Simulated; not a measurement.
A structure file:

```
CELL_PARAMETERS angstrom
3.03024 0.00000 0.00000
-1.51512 2.62427 0.00000
0.00000 0.00000 4.80622
ATOMIC_POSITIONS crystal
Ta 0.66667 0.33333 0.74205
Ta 0.33333 0.66667 0.25795
N 0.00000 0.00000 0.00000
```

What would you see if this were drawn?

Answer. Its composition is Ta₂N. It is primitive hexagonal, space group P-3m1 (No. 164). The cell comprises 1 formula unit: 2 Ta, 1 N. About every Ta there are twelve Ta and three N (2.91 to 3.03 Å to Ta, 2.14 Å to N). About every N there are six Ta in an octahedral arrangement at 2.14 Å. The bonds build a three-dimensional framework.

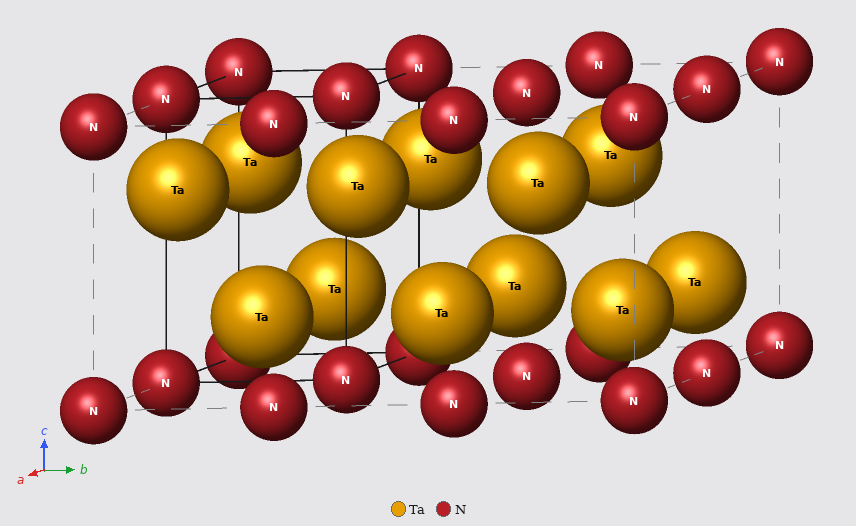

Crystal structure, spheres-only style, seen slightly off an axis. Shown are 2×3×1 repeats of the conventional unit cell, one of them outlined in solid lines.

The cell started as a structure listed in the Materials Project. It was relaxed at fixed volume with the program, DFT PBE, scalar-relativistic, plane waves, PAW.

At this level of theory the cell isn't at rest (compressed, at 19 GPa), so its distances can differ from those at equilibrium, the more so the softer the solid.

Cost: the PBE fixed-volume relaxation behind this (3 atoms in its input) took 62 s (wall time) on one thread of Intel Xeon Platinum 8375C (Ice Lake), with a peak memory of 0.56 GiB. The host was shared, so the time is rough. The program was a development build.
